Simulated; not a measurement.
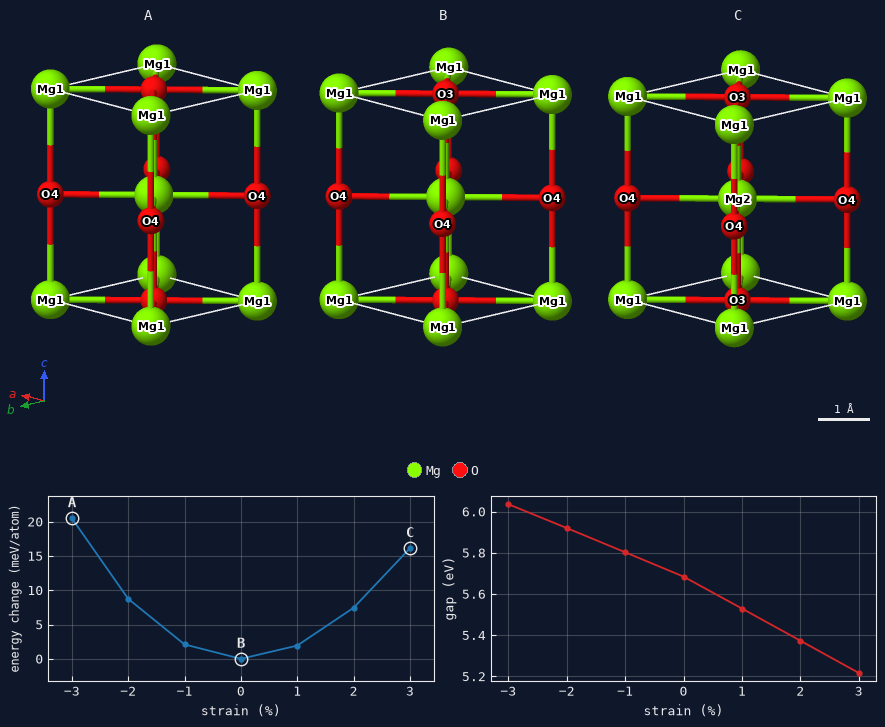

Members of a series of calculations on solid MgO (set up in Fm-3m), marked on the first curve. Style: ball-and-stick. Shown: the cell of the calculation, from a free direction.

Computed with DFT r2SCAN, scalar-relativistic, plane waves, PAW. Settings: plane-wave cutoff 500 eV; k-point mesh 8 × 8 × 6; occupations gaussian; smearing width 0.02 eV; no spin polarisation.

Describe the series.

Answer. Biaxial strain in the a–b plane, c and atoms relaxed. A (strain −3.0 %): energy change 20.5 meV/atom, volume 8.91 Å³ per atom, gap 6.04 eV. B (strain 0.0 %): energy change 0.0 meV/atom, volume 9.29 Å³ per atom, gap 5.68 eV. C (strain 3.0 %): energy change 16.1 meV/atom, volume 9.69 Å³ per atom, gap 5.22 eV. The rest compares A with C. Cell: a = b 2.884 → 3.062 Å (+6.2 %), c 4.288 → 4.133 Å (−3.6 %). Volume +8.7 %. Among the bonded contacts that change: Mg–O 2.039 → 2.165 Å, Mg–O 2.144 → 2.067 Å.

Timing: 7 of the runs behind this (inputs of 4 atoms) took 6 to 22 s of wall time each (median 20 s), on one thread of Arm Neoverse V1 or Intel Xeon Platinum 8259CL (Skylake/Cascade Lake). The hosts were shared with other jobs. The program was a development build.
